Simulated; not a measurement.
```cif
data_structure
_symmetry_space_group_name_H-M 'P 1'
_symmetry_Int_Tables_number 1
_cell_length_a 5.7100
_cell_length_b 5.7082
_cell_length_c 6.7444
_cell_angle_alpha 64.964
_cell_angle_beta 64.935
_cell_angle_gamma 60.011
_cell_volume 166.08
loop_
_atom_site_label
_atom_site_type_symbol
_atom_site_fract_x
_atom_site_fract_y
_atom_site_fract_z
_atom_site_occupancy
Co1 Co 0.00000 0.50000 0.50000 1
Co2 Co 0.00000 0.00000 0.50000 1
Co3 Co 0.50000 0.50000 0.50000 1
Co4 Co 0.50000 0.00000 0.50000 1
Ni1 Ni 0.50000 0.00000 0.00000 1
Ni2 Ni 0.50000 0.50000 0.00000 1
Pd1 Pd 0.00000 0.00000 0.00000 1
Pd2 Pd 0.00000 0.50000 0.00000 1
O1 O 0.61005 0.11063 0.66869 1
O2 O 0.61005 0.61063 0.66869 1
O3 O 0.11264 0.11216 0.66303 1
O4 O 0.11264 0.61216 0.66303 1
O5 O 0.38995 0.88937 0.33131 1
O6 O 0.38995 0.38937 0.33131 1
O7 O 0.88736 0.88784 0.33697 1
O8 O 0.88736 0.38784 0.33697 1
```

Space group P2/m; Hubbard U of 3.32 eV on Co d and 6.2 eV on Ni d only; spin-polarised.

Method: DFT PBE+U, scalar-relativistic, plane waves, PAW.

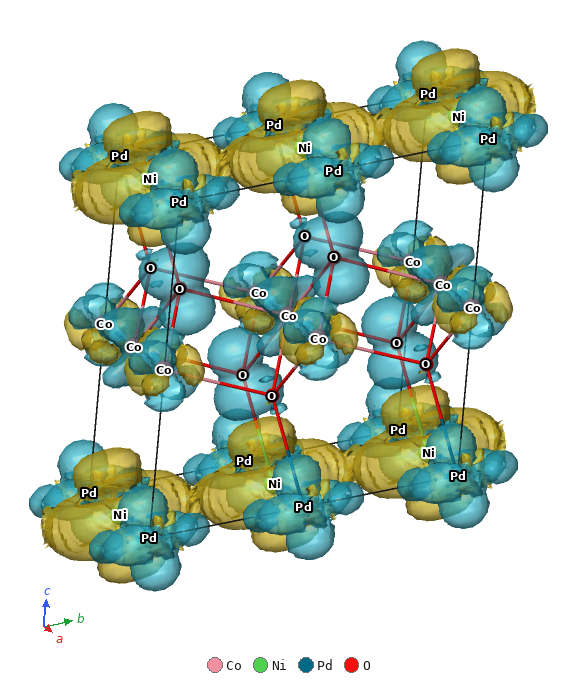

Co$_{2}$NiPdO$_{4}$. Isosurfaces of the spin density (up minus down) at +0.01 (yellow) and −0.01 e/Å³ (cyan), seen slightly off an axis. Sticks mark near contacts.

### Describe the spin distribution.

The largest spin moments sit on Ni: +0.7 μB (×2) in one cell of 16 atoms: parallel moments (a ferromagnetic arrangement) in this solution. The cell of the calculation (16 atoms) carries 1.2 μB of net spin moment.

The PBE+U cell relaxation behind this (16 atoms in its input) took 11 min on 2 threads of AMD EPYC 9R45 (Zen 5), with a peak memory of 4.4 GiB. Command: `dft run input.yaml --threads 2 --pin off --max-ram 5120MiB --backend cpu --events-out ev --progress --plain --runs-dir out`. The host was shared with other jobs. The program was a development build.
